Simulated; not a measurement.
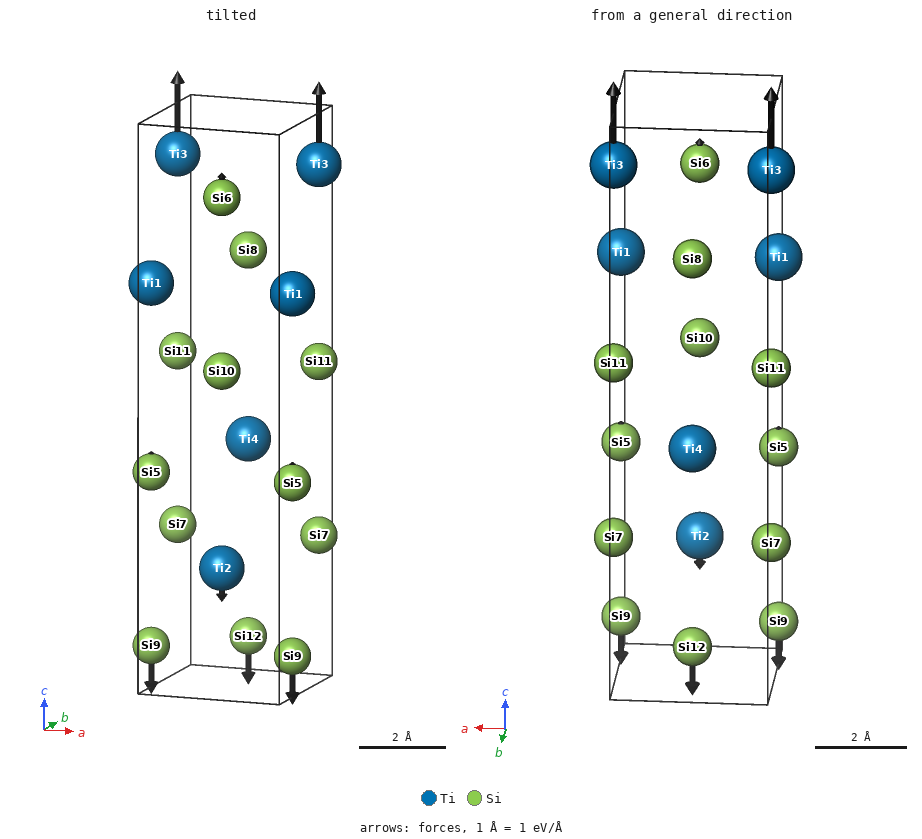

An orthographic spheres-only view of the structure, slightly off an axis and from a general direction. The simulation cell is outlined; an atom on or near a face, edge or corner is repeated at each equivalent position. The arrows are the computed forces on the atoms.

System: TiSi$_{2}$. Theory: DFT PBEsol, scalar-relativistic, plane waves, PAW. Numerical settings: plane waves up to 420 eV, k-grid 13×13×4, Gaussian smearing of 0.15 eV, no spin polarisation.

> Is this an equilibrium geometry?

No. The atoms still feel forces of up to about 1.5 eV/Å, far above a usual threshold of 0.01 to 0.03 eV/Å.

> Where does the largest force act?

Ti3, about 1.5 eV/Å.

The structure comes from a structure listed in the Materials Project. The crystal was then opened or pressed together across a cut. A calculation with the program used it as input.

A run of the PBEsol single point behind this (12 atoms in its input) took 51 s on 2 threads of Arm Neoverse V2, with a peak memory of 1.1 GiB. The host was shared with other jobs. The program was a development build.
